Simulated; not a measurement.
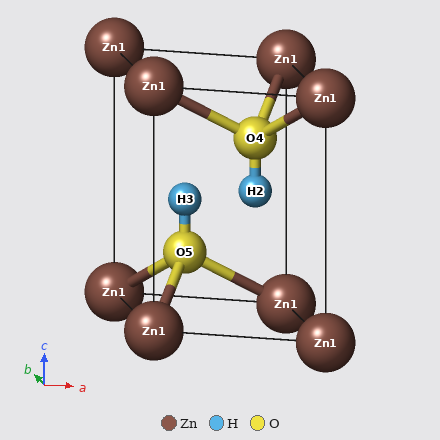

The system is ZnH₂O₂ (P-3m1, No. 164; 5 atoms in the cell); the picture shows the reference structure. The cell is strained homogeneously, by one strain along x and y and another along z, with fractional coordinates fixed (x along [1 0 0], z along [0 0 1] of the conventional cell). Coordinates scanned: (1) strain along x and y; (2) strain along z. The scan uses a 5 × 5 grid. All energies are given in meV/atom relative to the lowest grid point. The reference cell is the one listed in the database, not relaxed at this level. Theory: DFT LDA, scalar-relativistic, plane waves, PAW. Settings: cutoff 420 eV, k-mesh 9×9×6 in the order of the run's cell vectors, gaussian smearing 0.05 eV, no spin polarisation.

Its coordinates:

```xyz
5
Lattice="3.2393 0.0000 0.0000 -1.6197 2.8053 0.0000 0.0000 0.0000 4.5160" Properties=species:S:1:pos:R:3 pbc="T T T"
Zn    0.0000    0.0000    0.0000
H     1.6197    0.9351    2.4914
H     0.0000    1.8702    2.0246
O     1.6197    0.9351    3.4674
O     0.0000    1.8702    1.0486
```

Range: strain along x and y from −8 to 8 %; strain along z from −8 to 8 %.

Q: What landscape does the calculation give?

A: The lowest grid point is at strain along x and y = −4 %, strain along z = 0 %. No other kind of well shows on this grid. The highest grid point, strain along x and y = 8 %, strain along z = 8 %, lies 265 meV/atom above the lowest. Round the minimum the valley is somewhat tilted: raising strain along x and y shifts the best value of strain along z downwards (coupling k₁₂/√(k₁₁k₂₂) about 0.2). The gap on the k-mesh is 2.6 eV at the lowest point and runs from 1.4 to 3.4 eV over the map.

```
strain along z ↓, strain along x and y →   −8  −4    0    4    8
                                       8   85  75  110  176  265
                                       4   42  22   50  112  199
                                       0   32   0   20   77  161
                                      −4   65  18   28   79  158
                                      −8  149  86   84  126  200
```

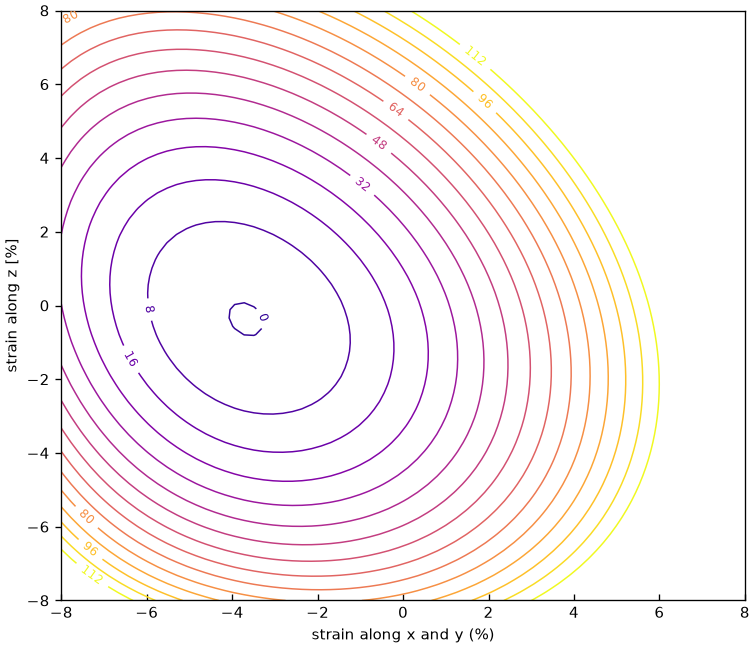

Drawn: contour lines labelled in meV/atom (none above 112). Between grid points the surface is interpolated.
